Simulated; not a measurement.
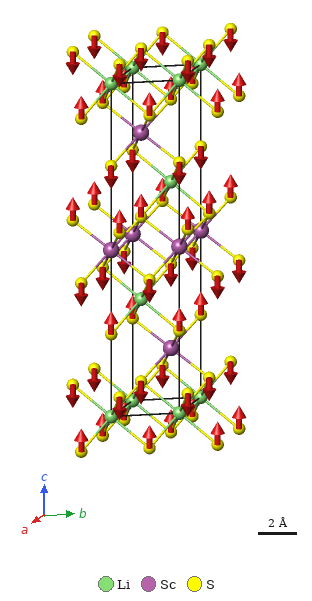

A symmetric starting cell of LiScS₂. The red arrows show how the atoms are displaced (without the part that the change of the cell carries along), magnified 30 times. Besides, the cell is strained by −0.4 % along c and +5.6 % across it (volume +11.1 %). A ball-and-stick model of the conventional cell (3 times the calculation's cell), seen slightly off an axis. Lengths and directions refer to the drawn axes.

The calculation used an electronic-structure code, DFT PBE, scalar-relativistic, plane waves, PAW. Settings: plane-wave cutoff 420 eV; k-point mesh 9 × 9 × 9; occupations gaussian; smearing width 0.02 eV; no spin polarisation.

Question: How are the atoms displaced, and what does the calculation give?

Answer: The S atoms are displaced by 0.04 Å relative to the cell. No relaxation follows. The starting cell wasn't computed here and needn't be at equilibrium, so pressure and forces aren't due to the change alone. The pressure is −7.1 GPa (not all of it need come from the change, since the unchanged cell can be under pressure at this level too). The principal stresses (compression positive) are −4.1 GPa along c and −8.6 GPa across it. The largest forces, 0.8 eV/Å, act on 2 S atoms of the calculation's cell. The forces point straight back along the displacements (cosine −1.00). Some distances before and after: S–Sc 2.584 → 2.704 Å, Li–S 2.642 → 2.713 Å. The space group stays R-3m (No. 166).

The PBE single point behind this (4 atoms in its input) took 7 s on one thread (processor not recorded). Launch command: `dft run input.yaml --threads 1 --pin off --max-ram 1331MiB --backend cpu --events-out ev --progress --plain --runs-dir out`. The program was a development build.
